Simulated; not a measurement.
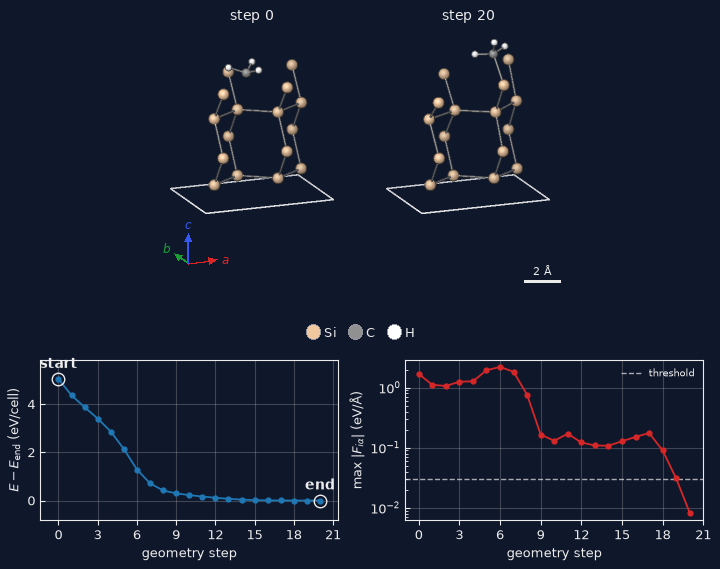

First and last geometry of a constrained relaxation of a slab of composition Si16H3C (cut from the Fd-3m phase), with the history of the run. Style: ball-and-stick. Shown: the cell of the calculation, outlined in the plane, without the vacuum (origin shifted), slightly off an axis.

Case: CH3 put at a hollow Si-Si-Si site. The slab is the (1 1 0) face of Si with CH3 on it. 8 atoms are held fixed.

Computed with DFT PBE+D3(BJ), scalar-relativistic, plane waves, PAW. (plane-wave cutoff 420 eV; k-point mesh 4 × 6 × 1; occupations gaussian; smearing width 0.05 eV; collinear spin; dipole correction; atoms relaxed in a fixed cell; force threshold 0.03 eV/Å; at most 70 steps)

### What do the curves and the structures tell?

It converged. An H atom moves most: 2.24 Å at 68° to the normal (+c side). Largest moves by element: H 2.24 Å, C 2.04 Å, Si 0.52 Å. The lattice vectors keep their values. Some distances before and after: C–Si 2.462 → 4.576 Å, H–Si 1.926 → 2.493 Å, C–Si 2.462 → 1.895 Å, Si–Si 2.293 → 2.379 Å. New near contacts form, among them: C–Si (2.46 → 1.89 Å). Among the angles between lasting bonds that change: Si–Si–Si 109.9° → 84.7°, Si–Si–Si 109.9° → 131.3°, Si–Si–Si 106.2° → 121.4°. After 20 geometry steps the energy has fallen by 5.043 eV per cell of the calculation. Largest force component left free by the constraints: 1.7 eV/Å at the start, 0.0083 eV/Å at the end. The program noted that the starting moments weren't kept. The run may lie on a higher electronic state than the lowest, so the end point isn't shown to be the ground-state structure. The run took 38 min on 4 threads of Arm Neoverse V2 (shared host), peak memory 2.5 GiB.

Limits of the set-up: the periodic images lie only 5.4 Å apart, so the values are limited by the cell's size.
